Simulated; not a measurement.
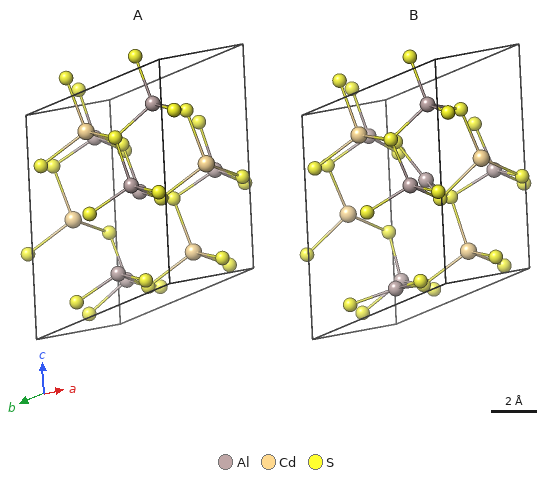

Two geometries of a defect cell of composition Al6Cd3S11 (cell charge +2), drawn at one scale. One is the start of a relaxation, the other its converged end. The picture is a ball-and-stick view of the cell of the calculation (origin shifted), seen from a free direction.

All numbers below come from an electronic-structure code, DFT PBE, scalar-relativistic, plane waves, PAW. Set-up: plane-wave cutoff 420 eV; k-point mesh 4 × 4 × 4; occupations gaussian; smearing width 0.05 eV; no spin polarisation; atoms relaxed in a fixed cell; force threshold 0.02 eV/Å; at most 50 steps.

**Which one is relaxed?**

Structure B is the relaxed one. Case: S vacancy after atom 18 has jumped, atoms relaxed. Over 7 accepted moves (9 points after the start) the energy falls by 1.753 eV per cell of the calculation. Largest force component: 1.5 eV/Å at the start, 0.0094 eV/Å at the end. The line search rejected the trial steps at points 5, 8 of the run, counted from 0. The largest move is that of an Al atom, 0.71 Å along [2 −1 1]. Largest moves by element: Al 0.71 Å, Cd 0.59 Å, S 0.22 Å. The cell stays as it was. Some distances before and after: Cd–S 2.567 → 2.465 Å, Al–S 2.280 → 2.191 Å, Cd–S 2.567 → 2.495 Å, Al–S 2.274 → 2.208 Å. Among the angles between lasting bonds that change: Al–S–Cd 110.4° → 84.7°, S–Cd–S 115.2° → 135.8°, S–Al–S 105.8° → 123.5°. Cost: 3.8 min on 4 threads of INTEL(R) XEON(R) PLATINUM 8581C CPU @ 2.30GHz (Emerald Rapids), with other jobs on the host, peak memory 2.1 GiB.

Limits of the set-up: the periodic images lie only 6.5 Å apart, so the values are limited by the cell's size; the cell is charged, on a uniform background, and energies carry no finite-size correction.
